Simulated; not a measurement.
# Calculations on InBi

**1. A change**

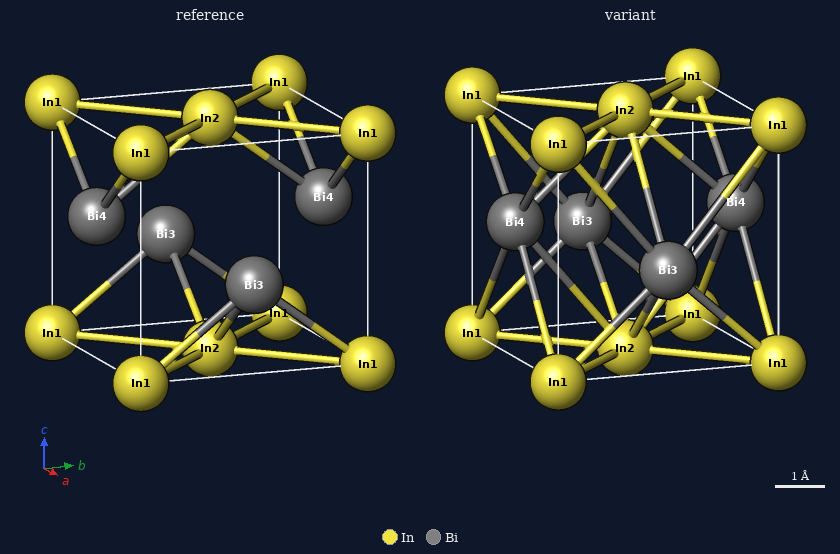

Left: a symmetric starting cell of InBi. Right: the same structure after one change, at the same scale. A ball-and-stick model of the cell of the calculation, seen slightly off an axis.

The calculation used an electronic-structure code, DFT PBEsol, scalar-relativistic, plane waves, PAW. Settings: plane-wave cutoff 420 eV; k-point mesh 8 × 8 × 10; occupations gaussian; smearing width 0.1 eV; no spin polarisation.

What was changed?

Answer. The cell is strained by +3.1 % along c and −2.9 % across it (volume −2.9 %) and the Bi atoms are displaced by 0.22 Å relative to the cell: Bi3 0.22 Å along +c. No relaxation follows. The starting cell wasn't computed here and needn't be at equilibrium, so the pressure needn't be due to the change alone.

And its effect?

Answer. Some distances before and after: Bi–In 3.872 → 3.727 Å, Bi–In 3.106 → 3.224 Å, In–In 3.516 → 3.413 Å. The space group stays P4/nmm (No. 129). The pressure is −0.2 GPa (not all of it need come from the change, since the unchanged cell can be under pressure at this level too). The principal stresses (compression positive) are −0.9 GPa along c and 0.1 GPa across it. The largest forces, 0.21 eV/Å, act on Bi3 and Bi4; on Bi4 it points along +c. The forces point straight back along the displacements (cosine −1.00).

**2. Distortion**

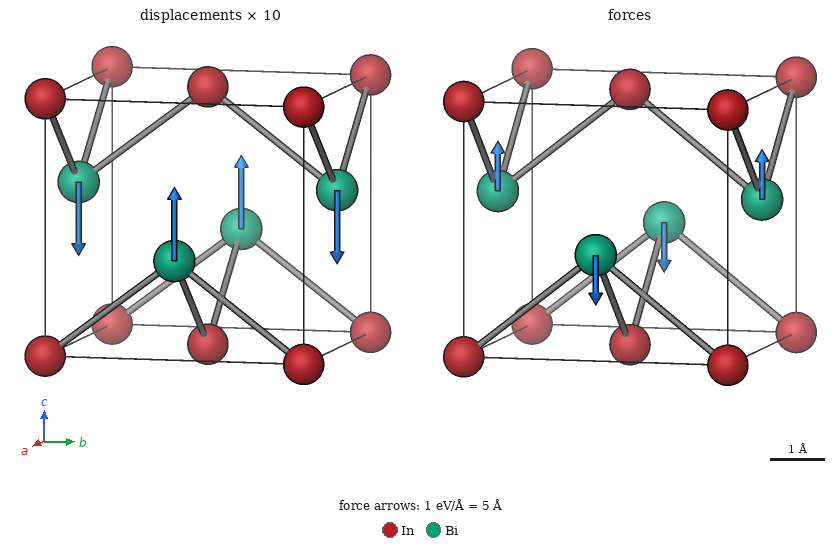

Left: a symmetric starting cell of InBi, with blue arrows for the displacements applied to it (without the part that the change of the cell carries along). Right: the displaced structure with the computed forces. Besides, the cell is strained by −0.8 % along c and +2.2 % across it (volume +3.6 %). A ball-and-stick model of the cell of the calculation, seen slightly off an axis.

Method: DFT PBEsol, scalar-relativistic, plane waves, PAW. Set-up: plane-wave cutoff 420 eV; k-point mesh 8 × 8 × 10; occupations gaussian; smearing width 0.1 eV; no spin polarisation.

**Where do the forces point?**

The Bi atoms are displaced by 0.14 Å relative to the cell. No relaxation follows. The starting cell wasn't computed here and needn't be at equilibrium, so the pressure needn't be due to the change alone. The pressure is −2.9 GPa (not all of it need come from the change, since the unchanged cell can be under pressure at this level too). The principal stresses (compression positive) are −2.2 GPa along c and −3.3 GPa across it. The largest forces, 0.19 eV/Å, act on 2 Bi atoms of the calculation's cell. The forces point straight back along the displacements (cosine −1.00). Among the bonded contacts that change: Bi–In 3.106 → 3.226 Å. The space group stays P4/nmm (No. 129).

**3. Distortion**

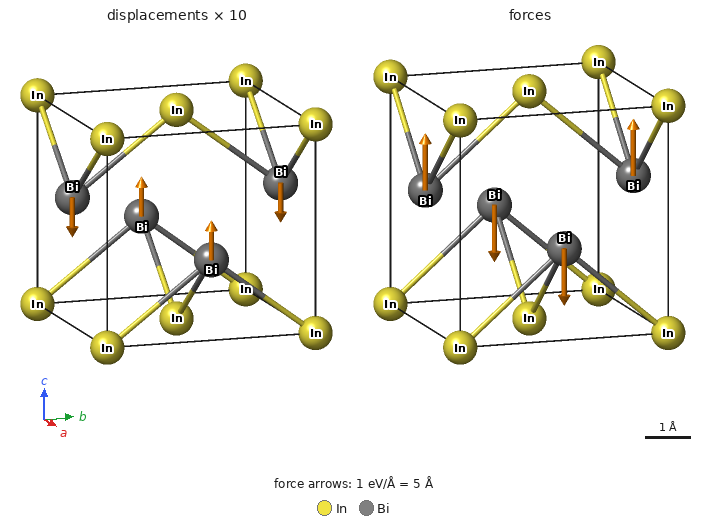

Left: a symmetric starting cell of InBi, with orange arrows for the displacements applied to it (without the part that the change of the cell carries along). Right: the displaced structure with the computed forces. Besides, the cell is strained by +8.9 % along c and −0.1 % across it (volume +8.7 %). Style: ball-and-stick. Shown: the cell of the calculation, slightly off an axis.

All numbers below come from an electronic-structure code, DFT PBEsol, scalar-relativistic, plane waves, PAW. (plane-wave cutoff 420 eV; k-point mesh 8 × 8 × 10; occupations gaussian; smearing width 0.1 eV; no spin polarisation)

Describe the distortion and the response.

The Bi atoms are displaced by 0.09 Å relative to the cell. No relaxation follows. The starting cell wasn't computed here and needn't be at equilibrium, so the pressure needn't be due to the change alone. The pressure is −4.0 GPa (not all of it need come from the change, since the unchanged cell can be under pressure at this level too). The principal stresses (compression positive) are −4.6 GPa along c and −3.7 GPa across it. The largest forces, 0.27 eV/Å, act on 2 Bi atoms of the calculation's cell. The forces point straight back along the displacements (cosine −1.00). Among the bonded contacts that change: Bi–In 3.106 → 3.266 Å. The space group stays P4/nmm (No. 129).

Time and hardware: 3 timed runs behind this (PBEsol single point; inputs of 4 atoms) took 25 to 30 s of wall time each, on one thread (processor not recorded). Launch command: `dft run input.yaml --threads 1 --pin off --max-ram 1331MiB --backend cpu --events-out ev --progress --plain --runs-dir out`. The program was a development build.
